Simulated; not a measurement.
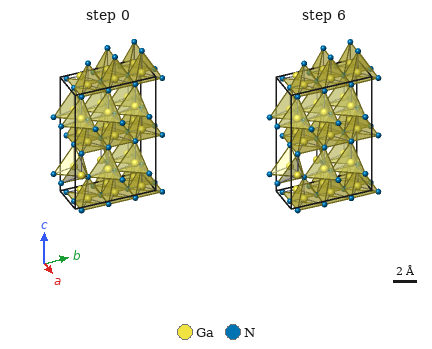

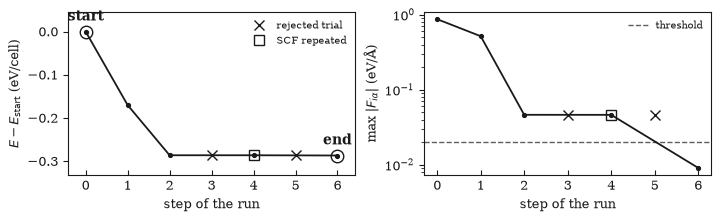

First and last geometry of a relaxation of a defect cell of composition Ga$_{24}$N$_{23}$ (cell charge +1), with the history of the run. The picture is a polyhedral view of the cell of the calculation, seen slightly off an axis.

Level of theory: DFT, PBE, plane-wave PAW, default files, scalar-relativistic, frozen cores. Set-up: plane-wave cutoff 420 eV; k-point mesh 4 × 3 × 3; occupations fermi dirac; smearing width 0.01 eV; no spin polarisation; potentials kind: paw, frozen_core: stored; atoms relaxed in a fixed cell; force threshold 0.02 eV/Å; at most 50 steps.

Did the run converge, and what did it change?

Answer. It converged. After 3 accepted moves (6 points after the start) the energy has fallen by 0.287 eV per cell of the calculation. The largest force component goes from 0.87 to 0.0091 eV/Å. The line search rejected the trial steps at points 3, 5 of the run, counted from 0. 1 step only repeated the SCF at the same geometry. The atom that moves furthest is an N atom (0.043 Å along [−1 −1 −2]). By element the largest moves are N 0.043 Å, Ga 0.038 Å. The cell doesn't change. Some distances before and after: Ga–N 1.989 → 1.933 Å, Ga–N 1.930 → 1.960 Å, Ga–N 1.989 → 1.972 Å, Ga–N 1.930 → 1.924 Å. Bond angles that change, for instance: N–Ga–N 111.0° → 108.2°, Ga–N–Ga 107.9° → 110.6°. The run took 3.7 min on 4 threads of AMD EPYC 9R45 96-Core Processor (Zen 5), on a shared host, peak memory 4.6 GiB.

Limits of the set-up: the periodic images lie only 6.4 Å apart, so the values are limited by the cell's size; the cell is charged, on a uniform background, and energies carry no finite-size correction.
